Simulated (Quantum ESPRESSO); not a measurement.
## Energy of MoSe₂ along an even scaling of the cell

System: MoSe₂ (P6₃/mmc, 6 atoms in the cell).
Method: Kohn-Sham DFT of a periodic cell, PBEsol, GBRV 1.5 PBEsol, no spin polarisation (Quantum ESPRESSO 7.5).

The 7 runs differ only in the geometry, by an even scaling of the cell at fixed fractional positions. The structure derives from an entry of the Crystallography Open Database.

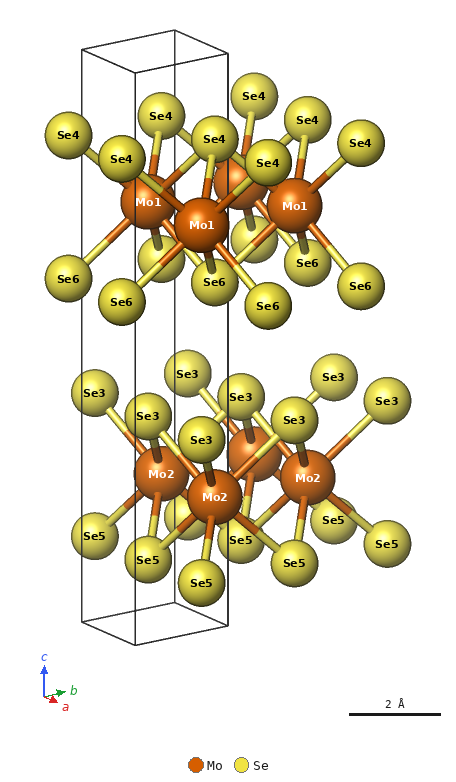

Figure 1. The structure of run 4 (ball-and-stick view of the cell of the calculation, repeated 2 × 2 × 1, seen slightly off an axis; bonded neighbours outside the cell are drawn too; atoms are numbered from 1 in the order of the input). An atom can appear more than once, as a periodic image.

## Input of run 4
```
&CONTROL
  calculation = 'scf'
  prefix = 'pwscf'
  outdir = './tmp'
  pseudo_dir = './pseudo'
  tstress = .true.
  disk_io = 'nowf'
/
&SYSTEM
  ibrav = 0
  nat = 6
  ntyp = 2
  ecutwfc = 45
  ecutrho = 360
  nbnd = 36
  occupations = 'smearing'
  smearing = 'fd'
  degauss = 0.00367493
/
&ELECTRONS
  conv_thr = 1.2d-09
  electron_maxstep = 120
  mixing_beta = 0.5
/
ATOMIC_SPECIES
Mo    95.9500 mo_pbesol_v1.uspp.F.UPF
Se    78.9710 se_pbesol_v1.uspp.F.UPF
CELL_PARAMETERS angstrom
   3.2880000000    0.0000000000    0.0000000000
  -1.6440000000    2.8474915276    0.0000000000
   0.0000000000    0.0000000000   12.9000000000
ATOMIC_POSITIONS crystal
Mo     0.6666666667    0.3333333333    0.7500000000
Mo     0.3333333333    0.6666666667    0.2500000000
Se     0.6666666667    0.3333333333    0.3750000000
Se     0.3333333333    0.6666666667    0.8750000000
Se     0.6666666667    0.3333333333    0.1250000000
Se     0.3333333333    0.6666666667    0.6250000000
K_POINTS automatic
9 9 2 0 0 0
```

Command:
```bash
OMP_NUM_THREADS=1 mpirun -n 2 pw.x -nk 2 -in pw.in > pw.out
```

Run 2 differs from it as follows:
```diff
-   3.2880000000    0.0000000000    0.0000000000
-  -1.6440000000    2.8474915276    0.0000000000
-   0.0000000000    0.0000000000   12.9000000000
+   3.2435621202    0.0000000000    0.0000000000
+  -1.6217810601    2.8090071948    0.0000000000
+   0.0000000000    0.0000000000   12.7256543035
```

## Results, with one run withheld

```csv
run,volume per atom (Å³),"free energy per atom, from the lowest run given (meV)",pressure (GPa),gap on the mesh (eV)
1,18.922,63.65,13.02,0.87
2,19.324,?,?,?
3,19.727,15.85,5.96,0.87
4,20.129,4.34,2.97,0.87
5,20.532,0.00,0.27,0.87
6,20.935,2.08,−2.15,0.87
7,21.337,9.95,−4.33,0.87
```

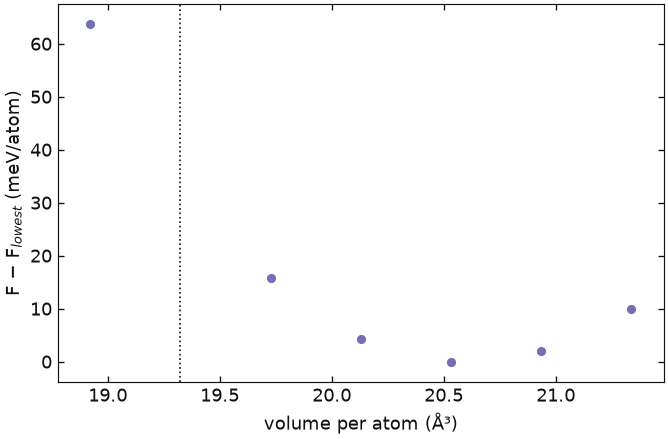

Figure 2. Free energy per atom of the runs given; the dotted line marks run 2.

What should run 2 give?

A cubic polynomial in V^(−2/3) (the Birch–Murnaghan form), fitted to the 6 runs given, misses them by at most 0.01 meV per atom. With x = V^(−2/3) − 0.13466 Å⁻², it reads F = 2.5123 + 3315.9 x + 1.0591e+06 x² + 1.6888e+06 x³ (meV per atom). At run 2 it gives 35.34 meV per atom, and the run itself gives 35.31. The slope of the fit gives a pressure −dF/dV of 9.46 GPa there, and the run prints 9.30 GPa. The two needn't agree exactly: the fit is approximate, and the printed stress is taken on a finite basis. The fit has its minimum at 20.596 Å³ per atom, where V d²F/dV² gives 129 GPa. Cell shape and fractional positions are held, so this is the stiffness under even scaling; the relaxed bulk modulus wasn't computed and can be far lower in a crystal of layers, chains or molecules like this one.

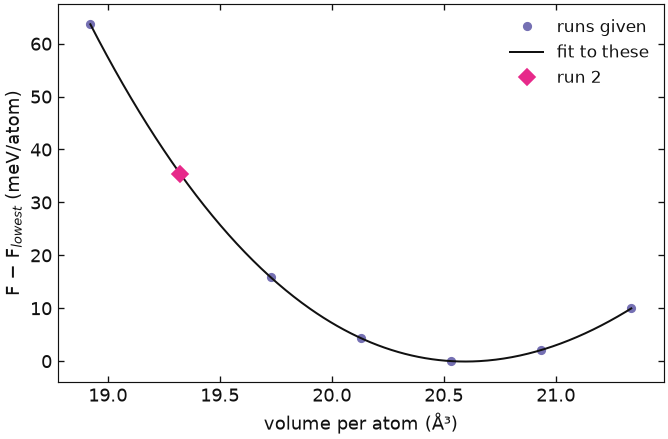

Figure 3. The fit and the withheld run.

## Some lines of the output (run 2)
```
[...]
     total energy              =    -451.99299381 Ry
     total energy              =    -451.98580296 Ry
     total energy              =    -452.19221893 Ry
     total energy              =    -452.19366929 Ry
     total energy              =    -452.19391939 Ry
     total energy              =    -452.19402531 Ry
     total energy              =    -452.19403448 Ry
     total energy              =    -452.19403533 Ry
     total energy              =    -452.19403536 Ry
     the Fermi energy is    11.7005 ev
!    total energy              =    -452.19403537 Ry
     The total energy is F=E-TS. E is the sum of the following terms:
     Computing stress (Cartesian axis) and pressure
          total   stress  (Ry/bohr**3)                   (kbar)     P=       93.02
```

Timing: 7 timed runs behind this (PBEsol single point; inputs of 6 atoms) needed 27 to 36 s of wall time each (median 32 s), on 2 MPI ranks of Intel Xeon 6975P-C (Granite Rapids). The hosts were shared, so the times are rough.
